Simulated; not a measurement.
Consider TlCrS2.

The calculation's input:

```
crystal:
  lattice:
    - [1.7690004593, 1.0213328914, 7.30667]
    - [-1.7690004593, 1.0213328914, 7.30667]
    - [0.0, -2.0426657827, 7.30667]
  atoms:
    - { symbol: Cr, position: [0.0, 0.0, 0.0] }
    - { symbol: Tl, position: [0.8333, 0.8333, 0.8333] }
    - { symbol: S, position: [0.61, 0.61, 0.61] }
    - { symbol: S, position: [0.39, 0.39, 0.39] }
basis:
  ecutwfc: 420
kpoints:
  mp_grid: { grid: [12, 12, 12] }
hamiltonian:
  xc: pbesol
scf:
  occupations: { method: gaussian, width: 0.1 }
  lower_state_search: "off"
output:
  forces: true
  stress: true
  eigenvalues: true
  write_density: true
  write_potential: true
  elf: true
  volumetric_format: npy
```

Launched as:

```sh
dft run input.yaml --threads 1 --pin off --max-ram 2560MiB --backend cpu --events-out ev --progress --plain --runs-dir out
```

Below, planes, directions and counts refer to the conventional cell (a = 3.54 Å, b = 3.54 Å, c = 21.92 Å, α = 90.00°, β = 90.00°, γ = 120.00°).

Space group R3m; not relaxed (largest force 0.3 eV/Å); computed pressure about −6 GPa in this cell; computed without spin polarisation.

Theory: DFT PBEsol, scalar-relativistic, plane waves, PAW.

Q: What will maps of the valence pseudo-density and electron localisation function show?

A: Cr–S (2.39 Å): ρ is about 0.48 e/Å³ halfway; the ELF peaks at about 0.85 in the valence shell of S, 0.8 Å from its nucleus, and is about 0.50 at the midpoint.
Tl–S (3.16 Å): ρ is about 0.15 e/Å³ halfway; the ELF peaks at about 0.85 in the valence shell of S, 0.8 Å from its nucleus, and drops to about 0.15 between the two atoms.

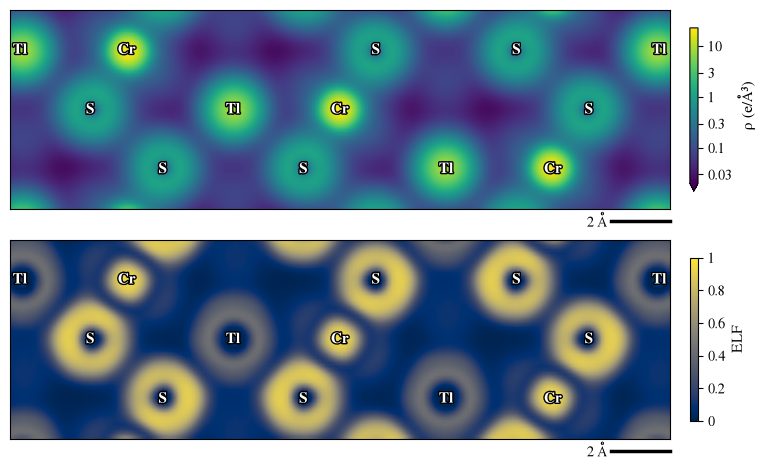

Computed valence pseudo-density and electron localisation function on the (110) plane of the conventional cell, in this order. 

The PBEsol single point behind this (4 atoms in its input) took 48 s of wall time on one thread of Arm Neoverse V1, with a peak memory of 0.53 GiB. The host was shared, and the program was a development build.
